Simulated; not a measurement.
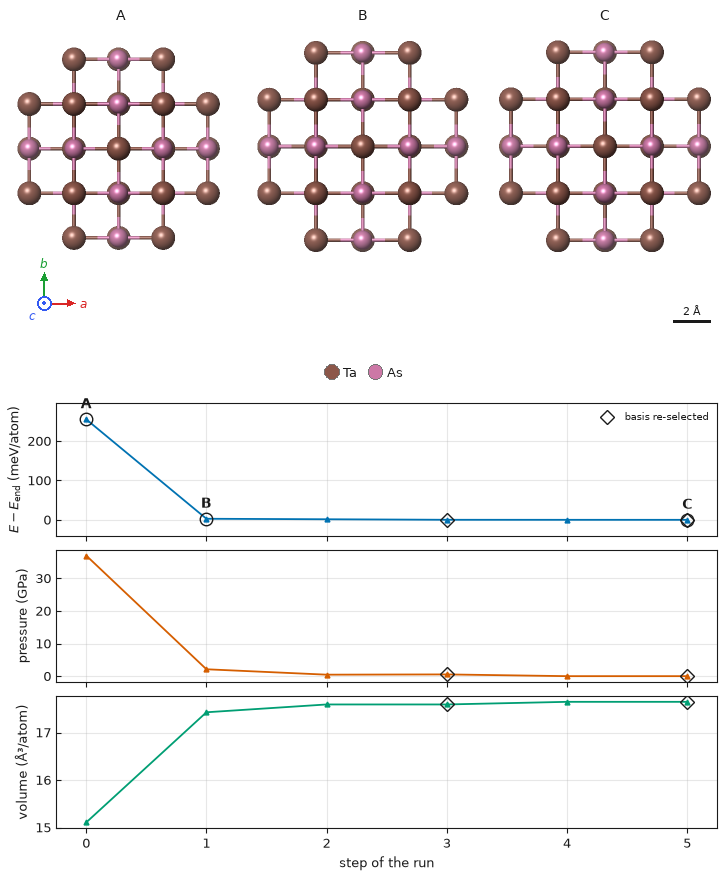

Frames of a relaxation of crystalline TaAs (a generated structure, set up in Fm-3m) (coarse preliminary run), marked on the history of the run. A ball-and-stick model of the conventional cell (4 times the calculation's cell), seen along the c axis. Lengths and directions refer to the drawn axes.

Case: N → As on all its sites, cell and atoms relaxed.

Computed with DFT PBEsol, scalar-relativistic, plane waves, PAW. Set-up: plane-wave cutoff 420 eV; k-point mesh 8 × 8 × 8; occupations gaussian; smearing width 0.1 eV; no spin polarisation; cell and atoms relaxed; force threshold 0.05 eV/Å; at most 60 steps.

Q: Describe the path.

A: The energy falls by 255 meV per atom in 3 accepted moves (5 points after the start). All forces vanish by symmetry, so only the cell relaxes. The pressure goes from 36.98 to 0.01 GPa. At 2 points the geometry stayed and the basis and grid were re-selected for the new cell (energy shift of 1.3 meV per atom at most each time). The atoms keep their places relative to the cell (all moves are under 0.005 Å). Cell: a = b = c 4.944 → 5.207 Å (+5.3 %). Volume +16.8 %. Near-neighbour distances that change, for instance: As–Ta 2.472 → 2.603 Å. The space group stays Fm-3m (No. 225). Energy changes below include the shifts from bases selected anew. From step 0 to 1: volume +15.3 %, energy −253 meV per atom. From step 1 to 5: volume +1.3 %, energy −2.7 meV per atom.

```
step  E − E(0), meV/atom  pressure, GPa  volume, Å³/atom                      note
   0                0.00          36.98           15.107                          
   1             -252.56           2.13           17.426                          
   2             -253.84           0.47           17.591                          
   3             -255.15           0.55           17.591  same geometry, new basis
   4             -255.24           0.01           17.646                          
   5             -255.26           0.01           17.646  same geometry, new basis
```

Run time: a run of the PBEsol cell relaxation behind this (2 atoms in its input) took 11 s of wall time on one thread of virtual AMD Turin (Zen 5), with a peak memory of 0.37 GiB. Launch command: `dft run input.yaml --threads 1 --pin off --max-ram 2560MiB --backend cpu --events-out ev --progress --plain --runs-dir out`. The host was shared, and the program was a development build.
